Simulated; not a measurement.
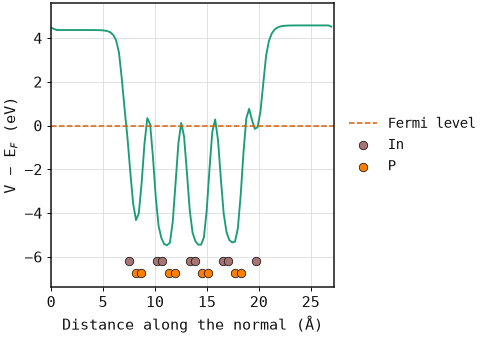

Plane-averaged electrostatic potential energy of an electron across the slab; circles at the bottom mark the heights of the atoms.

This input was run:

```
crystal:
  lattice:
    - [4.1704092617, 0.0, 0.0]
    - [-2.0852046309, 7.738514397, 0.0]
    - [0.0, 0.0, 27.2444267475]
  atoms:
    - { symbol: In, position: [0.5362139877, 0.0724279753, 0.2752856601] }
    - { symbol: P, position: [0.121583116, 0.243166232, 0.2996573958] }
    - { symbol: P, position: [0.3897350198, 0.7794700395, 0.3191977732] }
    - { symbol: In, position: [0.8769735065, 0.753947013, 0.372987547] }
    - { symbol: In, position: [0.1451254102, 0.2902508205, 0.3925279244] }
    - { symbol: P, position: [0.7304945386, 0.4609890771, 0.4168996602] }
    - { symbol: P, position: [0.9986464423, 0.9972928847, 0.4364400376] }
    - { symbol: In, position: [0.4858849291, 0.9717698581, 0.4902298113] }
    - { symbol: In, position: [0.7540368328, 0.5080736656, 0.5097701887] }
    - { symbol: P, position: [0.3394059611, 0.6788119223, 0.5341419245] }
    - { symbol: P, position: [0.6075578649, 0.2151157298, 0.5536823019] }
    - { symbol: In, position: [0.0947963516, 0.1895927033, 0.6074720756] }
    - { symbol: In, position: [0.3629482554, 0.7258965108, 0.627012453] }
    - { symbol: P, position: [0.9483173837, 0.8966347674, 0.6513841888] }
    - { symbol: P, position: [0.2164692875, 0.432938575, 0.6709245662] }
    - { symbol: In, position: [0.7037077742, 0.4074155484, 0.7247143399] }
basis:
  ecutwfc: 500
kpoints:
  mp_grid: { grid: [7, 4, 1] }
hamiltonian:
  xc: r2scan
scf:
  occupations: { method: gaussian, width: 0.05 }
output:
  forces: true
  stress: true
  eigenvalues: true
efield:
  axis: 3
  dipole_correction: true
  ramp_width: 0.04
```

Command:
```bash
dft run input.yaml --threads 2 --pin off --max-ram 5120MiB --backend cpu --events-out ev --progress --plain --runs-dir out
```

Q: What is the work function?

A: The work function is 4.58 eV at the right face and 4.37 eV at the left.

Q: Do the two faces differ, and what does that say about the slab's dipole?

A: The vacuum levels differ by 0.21 eV, so the slab carries a dipole along its normal.

Q: How thick are slab and vacuum?

A: The outermost atoms are 12.2 Å apart, which leaves 15.0 Å of vacuum in a cell 27.2 Å high.

The atoms aren't at rest in this cell (largest force 1.8 eV/Å), so the relaxed material can differ.

The r2SCAN single point behind this (16 atoms in its input) took 2.6 min of wall time on 2 threads of Intel Xeon at 2.7 GHz, with a peak memory of 3 GiB. The host was shared, and the program was a development build.
